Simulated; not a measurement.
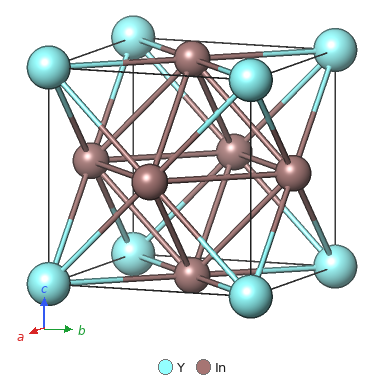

System: YIn₃, space group Pm-3m (No. 221). The picture shows the conventional cell.

Starting cell:
```
CELL_PARAMETERS angstrom
4.60000 0.00000 0.00000
0.00000 4.60000 0.00000
0.00000 0.00000 4.60000
ATOMIC_POSITIONS crystal
Y 0.00000 0.00000 0.00000
In 0.00000 0.50000 0.50000
In 0.50000 0.00000 0.50000
In 0.50000 0.50000 0.00000
```

Computed with an electronic-structure code: volume and cell lengths of one structure relaxed by several density functionals; plane waves with PAW datasets, Γ-centred k mesh. All runs: no spin polarisation.

```
       setting     value
   occupations  Gaussian
smearing width    0.1 eV
```

The space group named is that of the starting cell.

Describe the result: the volume by functional. The cases: LDA; PBE+D3(BJ); PBE.

LDA gives 22.94 Å³/atom, PBE+D3(BJ) 24.06 Å³/atom and PBE 25.16 Å³/atom.

```csv
functional,volume (Å³/atom)
LDA,22.94
PBE+D3(BJ),24.06
PBE,25.16
```

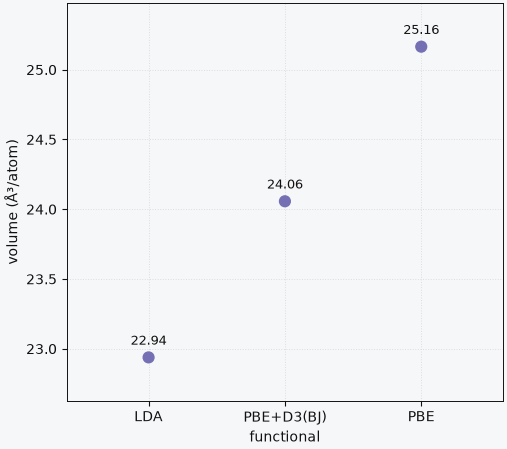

Timing: 3 of the runs behind this (inputs of 4 atoms) needed 41 to 62 s of wall time each, on one thread of Intel Xeon Platinum 8488C (Sapphire Rapids). The hosts were shared, so the times are rough. The program was a development build.
